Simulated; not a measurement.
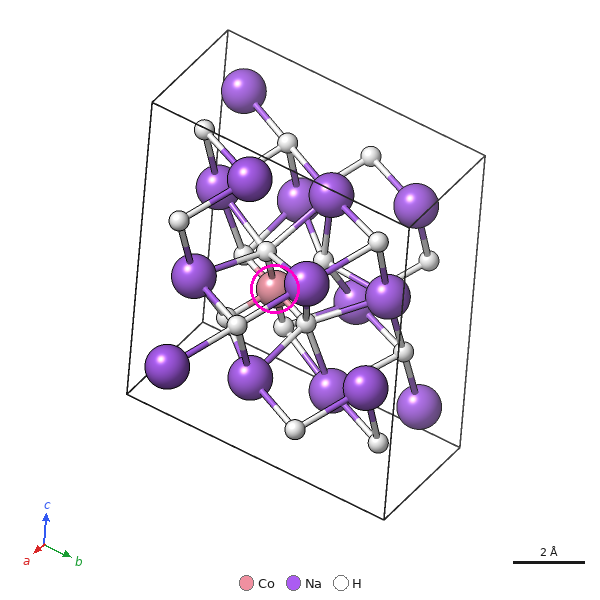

Ball-and-stick representation of a periodic structure, projected slightly off an axis. The supercell is drawn as a box. The host is NaH, in a cell of 32 sites, and the cell carries a charge of +1. A ring marks the defect's site.

Question: What defect is present?

Answer: Cobalt on a sodium site (a substitutional impurity). It is bonded to six H in an octahedral arrangement at about 1.7 Å.

Computational set-up: DFT PBE, scalar-relativistic, plane waves, PAW, wavefunction cutoff 420 eV, 2×2×2 k-mesh, Gaussian smearing of 0.01 eV, collinear spins.

Question: Does the cell have a net magnetic moment?

Answer: Yes, 1.0 μB in the cell.

The atoms were relaxed in the host's cell with DFT PBE, scalar-relativistic, plane waves, PAW.

Cost: the PBE relaxation behind this (32 atoms in its input) took 11 s (wall time) on 4 threads of Arm Neoverse V2, with a peak memory of 1.2 GiB. The machine was shared with other jobs. The program was a development build.
